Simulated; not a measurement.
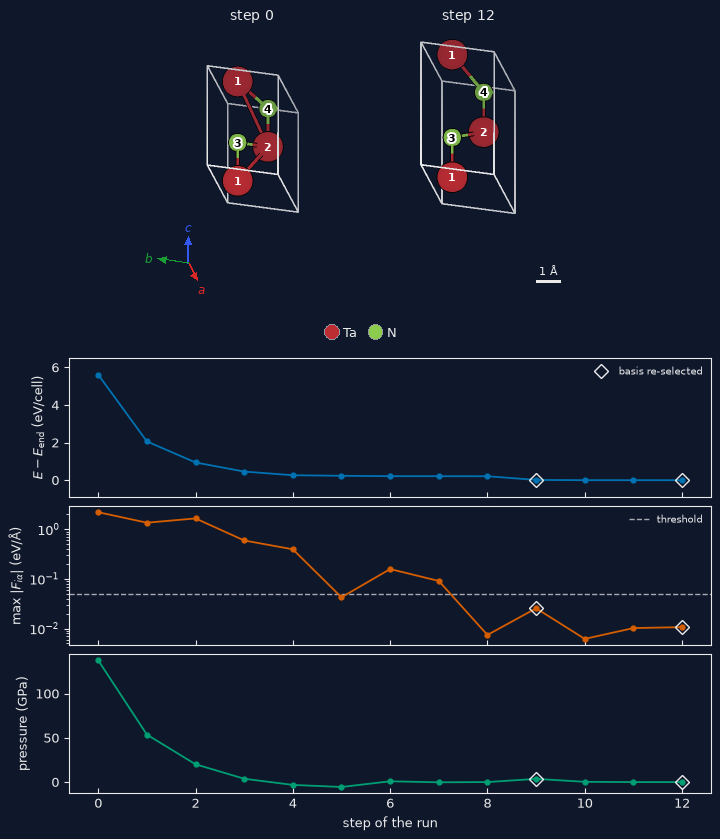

First and last geometry of a relaxation of a crystal of TaN (set up in P6_3mc) (coarse preliminary run), with the history of the run. A ball-and-stick model of the cell of the calculation, seen from a free direction.

These are results of DFT PBE, scalar-relativistic, plane waves, PAW, not measurements.

Input
```yaml
crystal:
  lattice:
    - [3.0500010905, 0.0, 0.0]
    - [-1.5250005453, 2.641378426, 0.0]
    - [0.0, 0.0, 4.94]
  atoms:
    - { symbol: Ta, position: [0.3333333333, 0.6666666667, 0.0] }
    - { symbol: Ta, position: [0.6666666667, 0.3333333333, 0.5] }
    - { symbol: "N", position: [0.3333333333, 0.6666666667, 0.385] }
    - { symbol: "N", position: [0.6666666667, 0.3333333333, 0.885] }
basis:
  ecutwfc: 420
kpoints:
  mp_grid: { grid: [6, 6, 4] }
hamiltonian:
  xc: pbe
scf:
  occupations: { method: gaussian, width: 0.1 }
output:
  forces: true
  stress: true
  eigenvalues: true
relax:
  adjacent_minimum: "off"
  f_tol: 0.05
  max_steps: 80
  cell: { stress_tol: 0.5 }
```

Run as
```bash
dft run input.yaml --threads 4 --pin off --max-ram 10240MiB --backend cpu --events-out ev --progress --plain --runs-dir out
```

Read the history and describe the run.

It converged. The largest moves relative to the cell, 0.19 Å, are those of Ta1, Ta2, N3 and N4. N4 goes along −c. By element the largest moves are N 0.19 Å, Ta 0.19 Å. The volume changes by +31.9 %, with a = b 3.050 → 3.151 Å (+3.3 %), c 4.940 → 6.103 Å (+23.5 %). Some distances before and after: Ta1–Ta2 3.033 → 3.553 Å, Ta1–N4 1.850 → 2.114 Å, Ta1–Ta1 3.050 → 3.151 Å, Ta1–N3 1.902 → 1.976 Å. Bond angles that change, for instance: Ta2–N3–Ta2 111.0° → 96.4°, Ta1–N3–Ta2 107.9° → 120.6°. The space group stays P6_3mc (No. 186). Over 10 accepted moves (12 points after the start) the energy falls by 5.617 eV per cell of the calculation. Largest force component: 2.2 eV/Å at the start, 0.011 eV/Å at the end. The pressure goes from 137.73 to 0.02 GPa. At 2 points the geometry stayed and the basis and grid were re-selected for the new cell (energy shift of 0.198 eV per cell of the calculation at most each time).
